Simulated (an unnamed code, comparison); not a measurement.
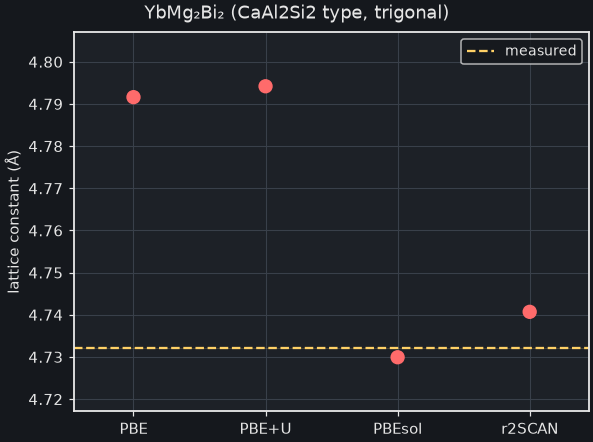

Caption: Lattice constant a (P-3m1, standard setting, hexagonal axes) by several levels of theory beside the measured value for YbMg₂Bi₂ (CaAl2Si2 type, trigonal), space group P-3m1 (No. 164).

The measurement: neutron powder diffraction, Rietveld; melted, ground and annealed powder.

Settings: PBE: 420 eV, k mesh 10×10×6, own relaxed cell; PBE+U: 420 eV, k mesh 10×10×6, own relaxed cell; PBEsol: 420 eV, k mesh 10×10×6, own relaxed cell; r2SCAN: 500 eV, k mesh 10×10×6, own relaxed cell.

Levels marked +U use U_eff: Yb 6 eV.

The measured value is 4.7321 ± 0.0001 Å. Nearest: PBEsol. From nearest to farthest: PBEsol 4.730 (under 0.05 % off); r2SCAN 4.741 (+0.2 %); PBE 4.792 (+1.3 %); PBE+U 4.794 (+1.3 %) (values in Å). The measurement lies within the span of the levels.

Calculation (unnamed code): density functional and related methods for the ideal system with static nuclei, beside a published experiment.

Note: about the measurement and the calculation: same hexagonal axis of the same trigonal phase; measured at 300 K, computed for static nuclei; runs made as convergence tests (coarser mesh, lower cutoff, thinner slab) are left out here.

Notes kept with the whole set of runs made for this paper; some concern runs or levels that aren't shown here:
- The PBE+U (300 eV and coarse mesh) energy-volume fit is poor and is not used.

Time and hardware: 5 of the runs behind this (unnamed code; inputs of 5 atoms) took 40 to 95 s of wall time each (median 55 s), on 2 to 4 threads of various AMD EPYC and Arm Neoverse processors. Among them: PBEsol cell relaxation, 40 s on 4 threads; PBE cell relaxation, 95 s on 4 threads. Each time covers all that its run computed. The hosts were shared, so the times are rough. The unnamed code was a development build.
